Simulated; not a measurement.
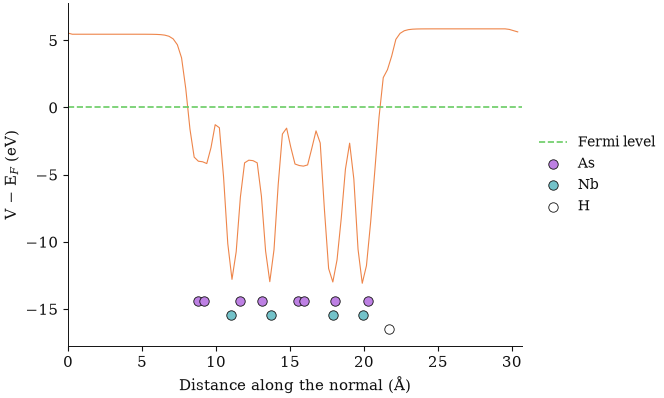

Plane-averaged electrostatic potential energy of an electron across the slab; circles at the bottom mark the heights of the atoms (positions after relaxation).

The input:

```
crystal:
  lattice:
    - [3.3614136302, 0.0, 0.0]
    - [-1.6807068151, 4.6665806838, 0.0]
    - [0.0, 0.0, 30.6760351336]
  atoms:
    - { symbol: As, position: [0.3339346666, 0.6678693332, 0.2770892641] }
    - { symbol: As, position: [0.074675299, 0.1493505979, 0.2895837578] }
    - { symbol: Nb, position: [0.4855068744, 0.9710137487, 0.3505418126] }
    - { symbol: As, position: [0.7695803228, 0.5391606456, 0.369838955] }
    - { symbol: As, position: [0.0476396083, 0.0952792166, 0.4176250932] }
    - { symbol: Nb, position: [0.3317130568, 0.6634261135, 0.4369222357] }
    - { symbol: As, position: [0.7390745614, 0.4786142639, 0.4969779647] }
    - { symbol: As, position: [0.4769015115, 0.9533595851, 0.511226258] }
    - { symbol: Nb, position: [0.8992989625, 0.7976477425, 0.5742140691] }
    - { symbol: As, position: [0.175228792, 0.3497210158, 0.5762781104] }
    - { symbol: As, position: [0.3469636315, 0.6927284653, 0.6487542775] }
    - { symbol: Nb, position: [0.6202537262, 0.2402714854, 0.6366796194] }
    - { symbol: H, position: [0.7713936631, 0.541909472, 0.6807010397] }
basis:
  ecutwfc: 420
kpoints:
  mp_grid: { grid: [9, 6, 1] }
hamiltonian:
  xc: pbesol
scf:
  occupations: { method: gaussian, width: 0.1 }
output:
  forces: true
  eigenvalues: true
  write_density: true
  write_potential: true
  elf: true
  volumetric_format: npy
relax:
  adjacent_minimum: "off"
  f_tol: 0.03
  max_steps: 70
  constraints: [{ sites: [0, 1, 2, 3, 4, 5] }]
efield:
  axis: 3
  dipole_correction: true
  ramp_width: 0.04
```

Command:
```bash
dft run input.yaml --threads 4 --pin off --max-ram 10240MiB --backend cpu --events-out ev --progress --plain --runs-dir out
```

### Read off the work function of each face.

The work function is 5.85 eV at the right face and 5.45 eV at the left.

### How thick are slab and vacuum?

The outermost atoms are 12.9 Å apart, which leaves 17.8 Å of vacuum in a cell 30.7 Å high.

### Do the two faces differ, and what does that say about the slab's dipole?

The vacuum levels differ by 0.40 eV, so the slab carries a dipole along its normal.

Timing: the PBEsol relaxation behind this (13 atoms in its input) took 2.4 min (wall time) on 4 threads of AMD EPYC 9R45 (Zen 5), with a peak memory of 2.1 GiB. The host was shared with other jobs. The program was a development build.
